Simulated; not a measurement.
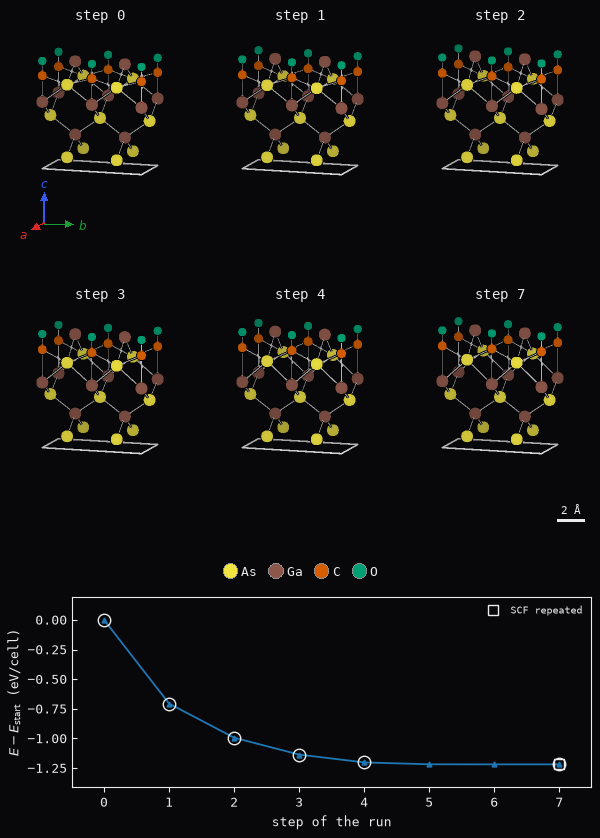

Frames of a constrained relaxation of a slab of composition Ga$_{3}$As$_{3}$CO (cut from the F-43m phase), marked on the history of the run. Style: ball-and-stick. Shown: the 1 × 2 repeat of the cell, outlined in the plane, without the vacuum, slightly off an axis.

Case: CO put at a hollow Ga-Ga site. The slab is the (1 0 0) face of GaAs with CO on it. 3 atoms are held fixed.

These are results of DFT PBEsol, scalar-relativistic, plane waves, PAW, not measurements. (plane-wave cutoff 420 eV; k-point mesh 7 × 7 × 1; occupations gaussian; smearing width 0.05 eV; no spin polarisation; dipole correction; atoms relaxed in a fixed cell; force threshold 0.03 eV/Å; at most 70 steps)

### What happens along the run?

After 6 accepted moves (7 points after the start) the energy has fallen by 1.219 eV per cell of the calculation. The largest force component goes from 7.1 to 0.022 eV/Å. 1 step only repeated the SCF at the same geometry. A Ga atom moves most: 0.78 Å along the normal (+c). Largest moves by element: Ga 0.78 Å, O 0.75 Å, C 0.68 Å, As 0.31 Å. The cell stays as it was. Near-neighbour distances that change, for instance: C–Ga 2.042 → 2.753 Å, As–Ga 2.482 → 2.783 Å, As–Ga 2.472 → 2.687 Å, As–C 2.086 → 2.219 Å. Among the angles between lasting bonds that change: C–As–C 147.2° → 128.8°, As–C–As 147.2° → 128.8°, Ga–As–Ga 107.4° → 91.9°. The run took 2.5 min on 2 threads of AMD EPYC 7R43 64-Core Processor (Zen 3) (shared host), peak memory 0.89 GiB. From step 0 to 1: a Ga atom moves most (0.19 Å), energy −0.706 eV per cell of the calculation. From step 1 to 2: a Ga atom moves most (0.20 Å), energy −0.288 eV per cell of the calculation. From step 2 to 3: C and O atoms move most (0.20 Å), energy −0.143 eV per cell of the calculation. From step 3 to 4: a Ga atom moves most (0.19 Å), energy −65.8 meV per cell of the calculation. From step 4 to 7: C and O atoms move most (0.13 Å), energy −16.4 meV per cell of the calculation.

```
step  E − E(0), meV/atom  largest force component, eV/Å                         note
   0                0.00                         7.0958                             
   1              -88.28                         1.5180                             
   2             -124.23                         0.9394                             
   3             -142.06                         0.7852                             
   4             -150.29                         0.2200                             
   5             -152.28                         0.1757                             
   6             -152.34                         0.0227                             
   7             -152.34                         0.0219  same geometry, SCF repeated
```

Limits of the set-up: the periodic images lie only 4.0 Å apart, so the values are limited by the cell's size.
